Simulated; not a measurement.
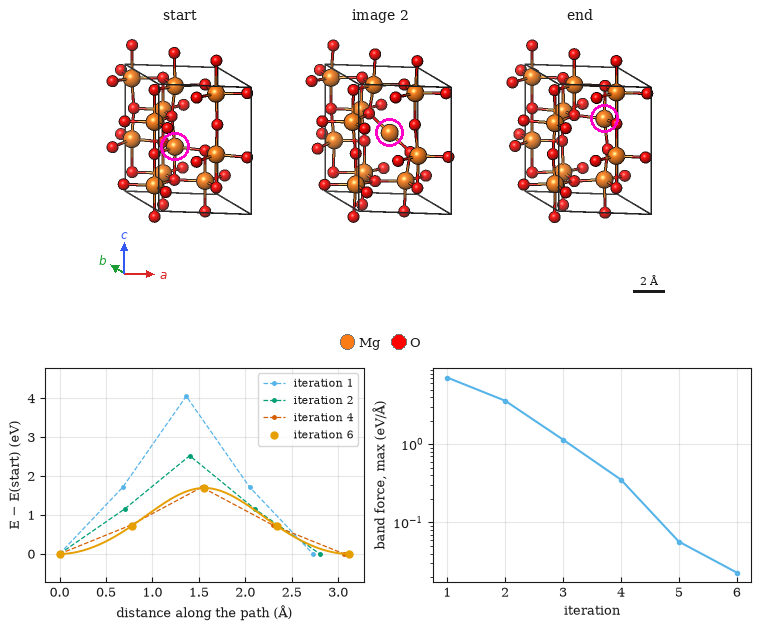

A search for the minimum-energy path of a defect cell of composition Mg₁₁O₁₂ with a Mg vacancy (23 atoms in the cell) by the nudged elastic band. Images are numbered from 0 (start) to 4 (end). The plot follows the band through its iterations. Style: ball-and-stick. Shown: the simulation cell (origin moved), slightly off an axis. The moving atom is ringed, with any periodic copies. Bonds to atoms that aren't drawn are left out.

Method: DFT PBE, scalar-relativistic, plane waves, PAW.

Input file:
```yaml
crystal:
  lattice:
    - [5.2809543534, -3.0489604175, 0.0]
    - [-1.0e-10, 6.097920835, 0.0]
    - [0.0, 0.0, 8.4761309303]
  atoms:
    - { symbol: Mg, position: [0.3333333333, 0.3333333333, 0.875] }
    - { symbol: Mg, position: [0.0, 0.6666666667, 0.375] }
    - { symbol: Mg, position: [0.0, 0.6666666667, 0.875] }
    - { symbol: Mg, position: [0.6666666667, 1.0, 0.375] }
    - { symbol: Mg, position: [0.6666666667, 1.0, 0.875] }
    - { symbol: Mg, position: [1.0078155296, 0.3333333333, 0.1357929903] }
    - { symbol: Mg, position: [1.0078155296, 0.3333333333, 0.6142070097] }
    - { symbol: Mg, position: [0.658851137, 0.658851137, 0.1357929903] }
    - { symbol: Mg, position: [0.658851137, 0.658851137, 0.6142070097] }
    - { symbol: Mg, position: [0.3333333333, 1.0078155296, 0.1357929903] }
    - { symbol: Mg, position: [0.3333333333, 1.0078155296, 0.6142070097] }
    - { symbol: O, position: [0.3333333333, 0.3333333333, 0.1150007066] }
    - { symbol: O, position: [0.3333333333, 0.3333333333, 0.6349992934] }
    - { symbol: O, position: [0.0, 0.6666666667, 0.1222581816] }
    - { symbol: O, position: [0.0, 0.6666666667, 0.6277418184] }
    - { symbol: O, position: [0.6666666667, 1.0, 0.1222581816] }
    - { symbol: O, position: [0.6666666667, 1.0, 0.6277418184] }
    - { symbol: O, position: [0.9715705352, 0.3333333333, 0.375] }
    - { symbol: O, position: [1.0005512091, 0.3333333333, 0.875] }
    - { symbol: O, position: [0.6950961314, 0.6950961314, 0.375] }
    - { symbol: O, position: [0.6661154576, 0.6661154576, 0.875] }
    - { symbol: O, position: [0.3333333333, 0.9715705352, 0.375] }
    - { symbol: O, position: [0.3333333333, 1.0005512091, 0.875] }
basis:
  ecutwfc: 420
kpoints:
  mp_grid: { grid: [6, 6, 2] }
hamiltonian:
  xc: pbe
scf:
  occupations: { method: gaussian, width: 0.05 }
output:
  forces: true
neb:
  images: 3
  f_tol: 0.05
  max_iterations: 60
  order_check: false
  final_atoms:
    - { symbol: Mg, position: [0.3255178493, 0.3333333333, 0.8857929837] }
    - { symbol: Mg, position: [0.0, 0.6588511827, 0.3642070163] }
    - { symbol: Mg, position: [0.0, 0.6588511827, 0.8857929837] }
    - { symbol: Mg, position: [0.6744821507, 1.007815484, 0.3642070163] }
    - { symbol: Mg, position: [0.6744821507, 1.007815484, 0.8857929837] }
    - { symbol: Mg, position: [1.3255178493, 0.3333333333, 0.3642070163] }
    - { symbol: Mg, position: [1.0, 0.3333333333, 0.625] }
    - { symbol: Mg, position: [0.6666666667, 0.6666666667, 0.125] }
    - { symbol: Mg, position: [0.6666666667, 0.6666666667, 0.625] }
    - { symbol: Mg, position: [0.3333333333, 1.0, 0.125] }
    - { symbol: Mg, position: [0.3333333333, 1.0, 0.625] }
    - { symbol: O, position: [0.3617628519, 0.3333333333, 0.125] }
    - { symbol: O, position: [0.3327821024, 0.3333333333, 0.625] }
    - { symbol: O, position: [0.0, 0.6950961852, 0.125] }
    - { symbol: O, position: [0.0, 0.6661154357, 0.625] }
    - { symbol: O, position: [0.6382371481, 0.9715704814, 0.125] }
    - { symbol: O, position: [0.6672178976, 1.0005512309, 0.625] }
    - { symbol: O, position: [1.0, 0.3333333333, 0.3849992999] }
    - { symbol: O, position: [1.0, 0.3333333333, 0.8650007001] }
    - { symbol: O, position: [0.6666666667, 0.6666666667, 0.3777418324] }
    - { symbol: O, position: [0.6666666667, 0.6666666667, 0.8722581676] }
    - { symbol: O, position: [0.3333333333, 1.0, 0.3777418324] }
    - { symbol: O, position: [0.3333333333, 1.0, 0.8722581676] }
  climbing: false
```

Run as
```bash
dft run input.yaml --threads 4 --pin off --max-ram 9216MiB --backend cpu --events-out ev --progress --plain --runs-dir out
```

> Did the band converge, and can the barrier be trusted?

The run is converged, with reservations. The band converged in 6 iterations. The largest component of the band force went from 7.2 to 0.023 eV/Å. No image climbed, so unless symmetry puts the highest image on the saddle point, the true maximum along this path can be higher. The first iteration put the highest image at 4.06 eV. The two ends have the same energy, and the highest point, image 2, lies 1.70 eV above the start.

Limits of the set-up: the k-point mesh may be coarse for a cell with partly filled bands; the periodic images lie only 6.1 Å apart, so the values are limited by the cell's size.

The run took 5.7 min on 4 threads of Intel(R) Xeon(R) 6975P-C (Granite Rapids), on a shared host, peak memory 3.6 GiB.
